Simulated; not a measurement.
The structure in question:

```yaml
crystal:
  lattice:
    - [3.95567, 0.00000, 0.00000]
    - [0.00000, 3.95567, 0.00000]
    - [0.00000, 0.00000, 3.95567]
  atoms:
    - { symbol: Ti, position: [0.00000, 0.00000, 0.00000] }
    - { symbol: Al, position: [0.50000, 0.50000, 0.00000] }
    - { symbol: Al, position: [0.50000, 0.00000, 0.50000] }
    - { symbol: Al, position: [0.00000, 0.50000, 0.50000] }
```

Before looking at a picture, describe the arrangement of atoms.

Answer. Formula: TiAl3. Space group Pm-3m (No. 221), lattice primitive cubic. Prototype: Cu₃Au (L1₂) type. Cell content: 1 Ti, 3 Al, that is 1 formula unit. Ti bonds to twelve Al in a cuboctahedral arrangement at 2.80 Å. The Al atoms are each bonded to eight Al and four Ti in a cuboctahedral arrangement (2.80 Å to Al, 2.80 Å to Ti). The bonds build a three-dimensional framework.

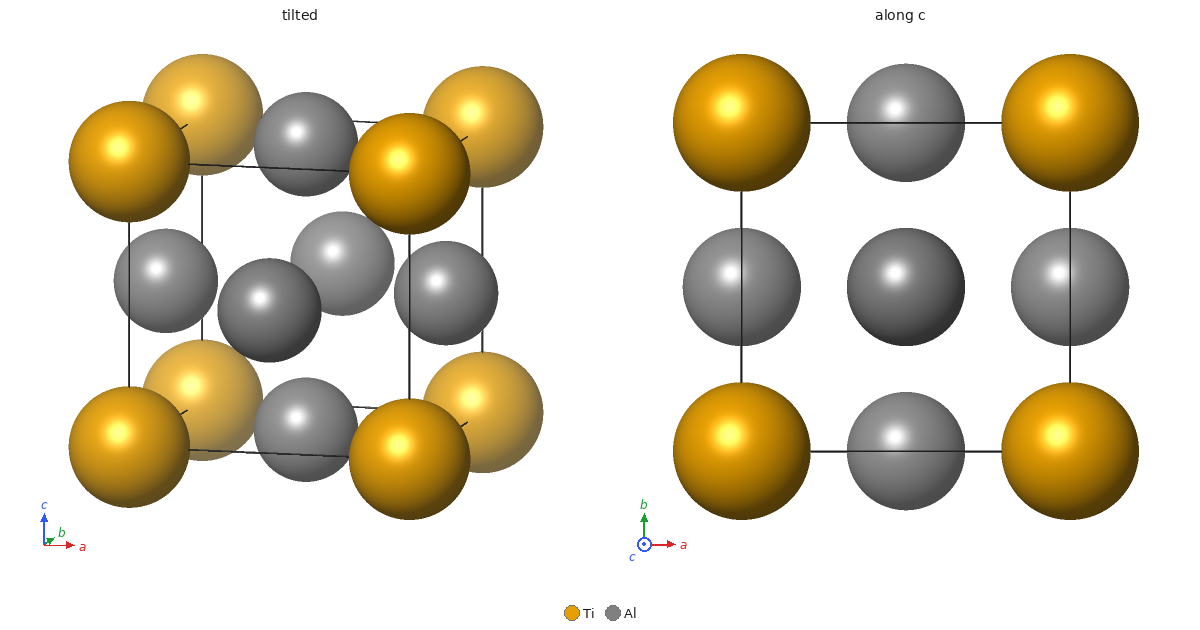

Spheres-only representation of a periodic structure, projected slightly off an axis and along the c axis. The edges of the conventional unit cell are marked. Colours: titanium orange, aluminium grey.

Its origin is a structure listed in the Materials Project. Earlier steps of the study, as a rule a relaxation of our own, may have changed the cell and positions, so they can lie some per cent off the listed ones. The program was used for an electronic-structure calculation on it.

A run of the PBEsol single point behind this (4 atoms in its input) took 0.58 s of wall time on one thread of Intel Xeon 6975P-C (Granite Rapids), with a peak memory of 0.35 GiB. Command: `dft run input.yaml --threads 1 --pin off --max-ram 2560MiB --backend cpu --events-out ev --progress --plain --runs-dir out`. The host was shared, and the program was a development build.
